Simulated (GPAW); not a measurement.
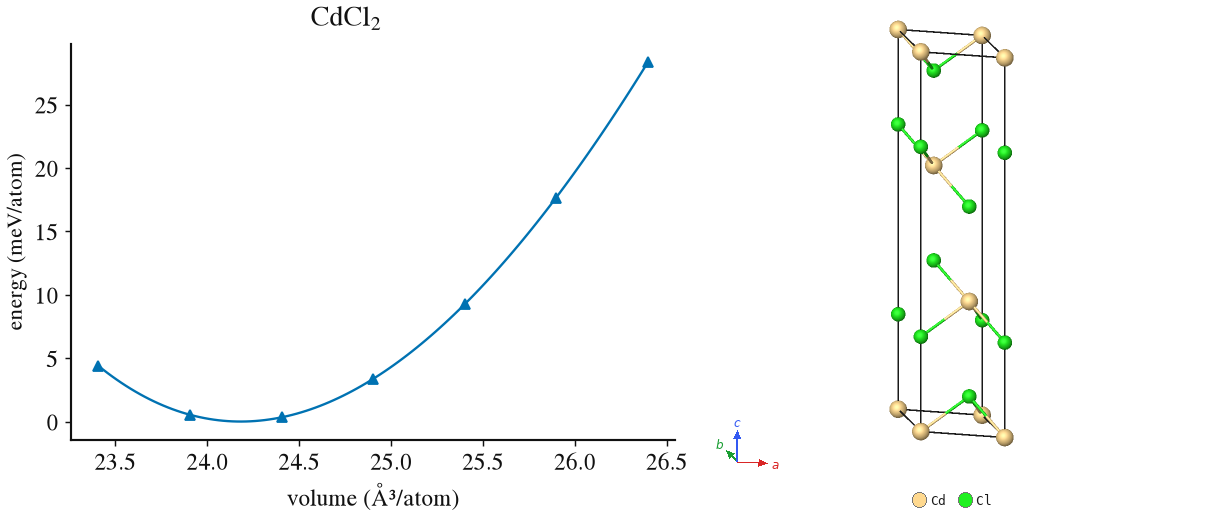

The picture above shows the energy against volume for CdCl₂, space group R-3m (No. 166). The conventional cell is drawn beside the plot.

Cell as given: a = 6.230 Å, b = 6.230 Å, c = 6.230 Å, α = 36.00°, β = 36.00°, γ = 36.00°; 3 atoms.

Computed with GPAW 26.7.0: PAW DFT in plane waves, on a grid or in atomic orbitals, no spin polarisation; energies at scaled volumes of the given cell, shape and fractions fixed, counted from the fit's minimum, third-order Birch-Murnaghan fit. Level: PBEsol.

```
         setting                                                value
          k mesh                                                8×8×8
     occupations                                          Fermi–Dirac
  smearing width                                              0.05 eV
      potentials  PAW data sets made by gpaw setup for the functional
     wave cutoff                                               600 eV
program settings                                             basis pw
```

### What equilibrium volume and bulk modulus follow from the curve?

A third-order Birch–Murnaghan fit gives V0 = 24.18 Å³/atom, B0 = 53.2 GPa and B′ = 4.9.

Note: shape and atomic fractions are frozen while scaling, which makes layered, chain and framework solids too stiff.

The computed values:

```csv
volume (Å³/atom),energy (meV/atom)
23.41,4.39
23.91,0.54
24.41,0.33
24.90,3.36
25.40,9.26
25.90,17.67
26.40,28.33
```

Timing: the PBEsol equation of state behind this (3 atoms in its input) took 3.7 min on 4 MPI ranks of Arm Neoverse V2. The host was shared, so the time is rough.
